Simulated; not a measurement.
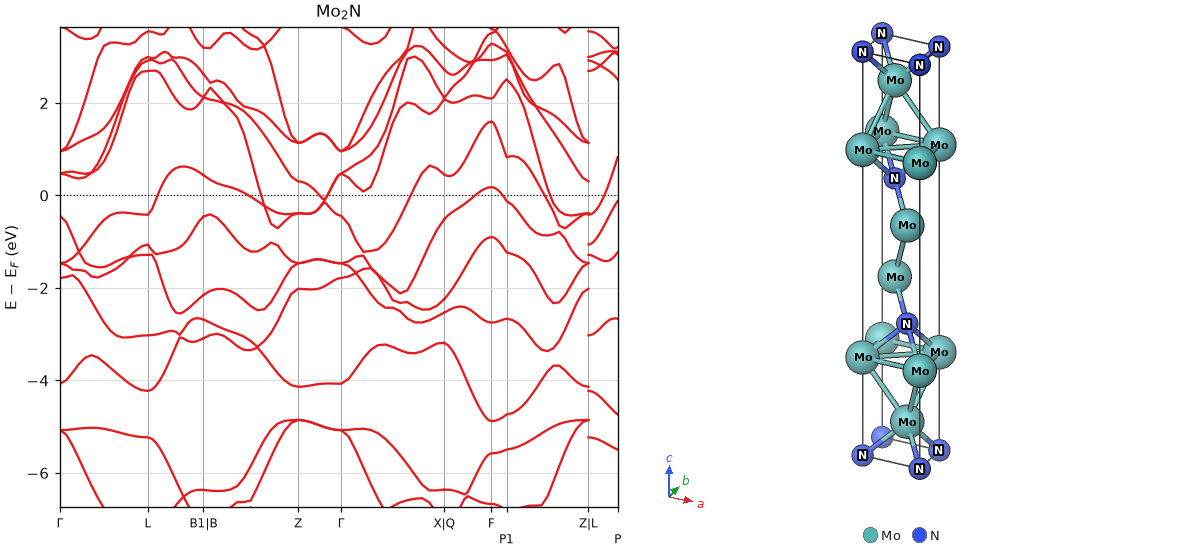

Band structure, beside the structure. Energies are counted from the Fermi level.

The input:

```yaml
crystal:
  lattice:
    - [1.4407811828, 0.8318354037, 5.0020960731]
    - [-1.4407811828, 0.8318354037, 5.0020960731]
    - [0.0, -1.6636708075, 5.0020960731]
  atoms:
    - { symbol: Mo, position: [0.75710852, 0.75710852, 0.75710852] }
    - { symbol: Mo, position: [0.24289148, 0.24289148, 0.24289148] }
    - { symbol: "N", position: [0.0, 0.0, 0.0] }
hamiltonian:
  xc: pbesol
  pseudopotentials: { kind: paw }
kpoints:
  mp_grid: { grid: [11, 11, 11] }
  band_path:
    path:
      - [[0.0, 0.0, 0.0], [0.5, 0.0, 0.0], [0.5, 0.1851032094, -0.1851032094]]
      - [[0.8148967906, 0.5, 0.1851032094], [0.5, 0.5, 0.5], [0.0, 0.0, 0.0], [0.3425516047, 0.0, -0.3425516047]]
      - [[0.6574483953, 0.3425516047, 0.0], [0.5, 0.5, 0.0], [0.6574483953, 0.6574483953, 0.1851032094], [0.5, 0.5, 0.5]]
      - [[0.5, 0.0, 0.0], [0.8148967906, 0.3425516047, 0.3425516047]]
    npoints: 14
scf:
  occupations: { method: fermi_dirac, width: 0.05 }
  n_extra_bands: 7
output:
  forces: true
  stress: true
  eigenvalues: true
  fatbands: true
```

System: Mo₂N, space group R-3m (No. 166), 3 atoms in the primitive cell.

Computed with an electronic-structure code: PBEsol, built-in PAW, no spin polarisation, no spin-orbit coupling, 11×11×11 k mesh, 420 eV cutoff, Fermi-Dirac smearing of 0.05 eV.

Metal, semiconductor or insulator?

A metal: bands cross the Fermi level along this path.

Which levels at Γ lie nearest to the Fermi level?

At Γ the nearest levels lie 0.44 eV below and 0.47 eV above the Fermi level.

On which lines of the path do bands cross the Fermi level?

Bands cross the Fermi level on L–B1, B–Z, Z–Γ, Γ–X, Q–F, F–P1, P1–Z and L–P, and not on Γ–L.

The PAW data sets were made with another functional. The cell is at −7 GPa in this functional. The cell comes from a database of computed structures, and whether it is the stable form of this composition wasn't checked. In reduced coordinates of the cell that was run, L is (0.5, 0, 0), B1 is (0.5, 0.185, −0.185), B is (0.815, 0.5, 0.185), Z is (0.5, 0.5, 0.5), X is (0.343, 0, −0.343), Q is (0.657, 0.343, 0), F is (0.5, 0.5, 0), P1 is (0.657, 0.657, 0.185) and P is (0.815, 0.343, 0.343).

Cost: a run of the PBEsol band structure behind this (3 atoms in its input) took 7.4 s on one thread of Intel Xeon at 2.3 GHz, with a peak memory of 0.41 GiB. The command was `dft run input.yaml --threads 1 --pin off --max-ram 3584MiB --backend cpu --events-out ev --progress --plain --runs-dir out`. The host was shared, and the program was a development build.
